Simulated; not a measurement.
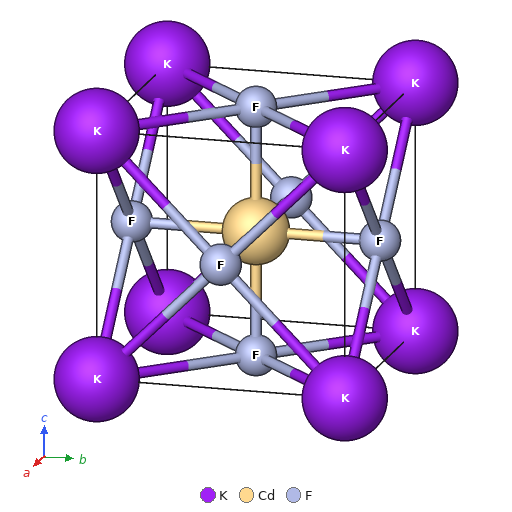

System: KCdF₃, space group Pm-3m (No. 221). The picture shows the conventional cell.

Starting cell:
```yaml
crystal:
  lattice:
    - [4.45912, 0.00000, 0.00000]
    - [0.00000, 4.45912, 0.00000]
    - [0.00000, 0.00000, 4.45912]
  atoms:
    - { symbol: K, position: [0.00000, 0.00000, 0.00000] }
    - { symbol: Cd, position: [0.50000, 0.50000, 0.50000] }
    - { symbol: F, position: [0.00000, 0.50000, 0.50000] }
    - { symbol: F, position: [0.50000, 0.00000, 0.50000] }
    - { symbol: F, position: [0.50000, 0.50000, 0.00000] }
```

Method: third-order Birch-Murnaghan fit to density functional energies at scaled volumes of the given relaxed cell, shape and atoms relaxed at each volume (as far as symmetry leaves them free); energies count from the fitted minimum; plane waves with PAW datasets, Γ-centred k mesh. Level: PBE, no spin polarisation.

- wave cutoff: 420 eV
- k mesh: 6×6×6
- occupations: Gaussian
- smearing width: 0.02 eV

Predict the energy above the minimum and pressure against volume. The volume takes the values 15.605, 16.137, 16.669, 17.201, 17.733, 18.265, 18.797, 19.506 Å³/atom.

A third-order Birch–Murnaghan fit gives V0 = 17.75 Å³/atom, B0 = 54.9 GPa and B′ = 4.8. The energy above the minimum is 56.9 meV/atom at volume 15.605 Å³/atom and 24.8 meV/atom at 19.506 Å³/atom; the lowest computed point is at volume 17.733 Å³/atom (0.0 meV/atom). The pressure falls from 9.63 GPa at volume 15.605 Å³/atom to −4.13 GPa at 19.506 Å³/atom, and changes sign near 17.75 Å³/atom.

| volume (Å³/atom) | energy above the minimum (meV/atom) | pressure (GPa) |
| --- | --- | --- |
| 15.605 | 56.9 | 9.63 |
| 16.137 | 30.2 | 6.57 |
| 16.669 | 12.7 | 4.01 |
| 17.201 | 3.1 | 1.86 |
| 17.733 | 0.0 | 0.05 |
| 18.265 | 2.5 | −1.47 |
| 18.797 | 9.5 | −2.74 |
| 19.506 | 24.8 | −4.13 |

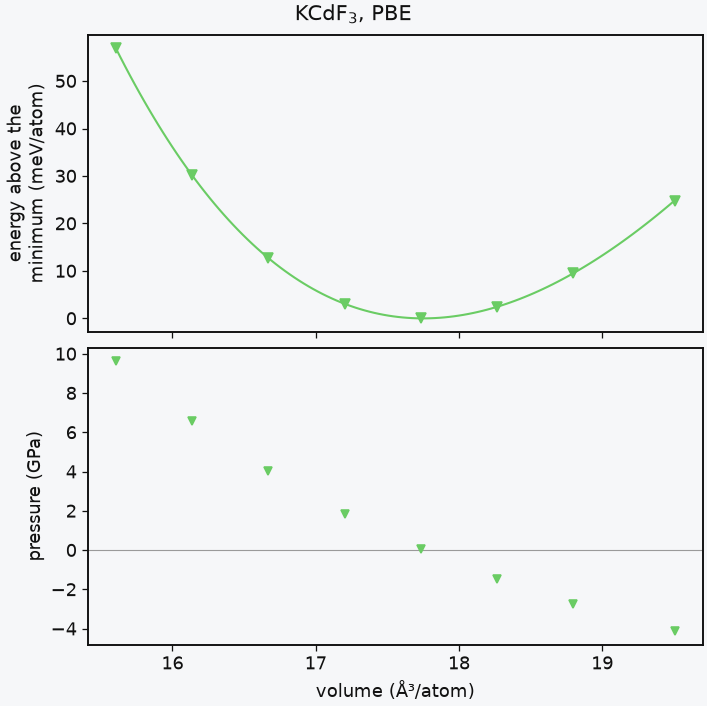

Wall times with 5 atoms in the input, where recorded: PBE single point (7 runs), 1.6 to 1.8 s each; PBE cell relaxation, 12 s. They ran on one thread of Intel Xeon Platinum 8488C (Sapphire Rapids). Launch command: `dft run input.yaml --threads 1 --pin off --max-ram 2560MiB --backend cpu --events-out ev --progress --plain --runs-dir out`. The times give a sense of scale, and aren't a controlled comparison. The hosts were shared with other jobs. The program was a development build.
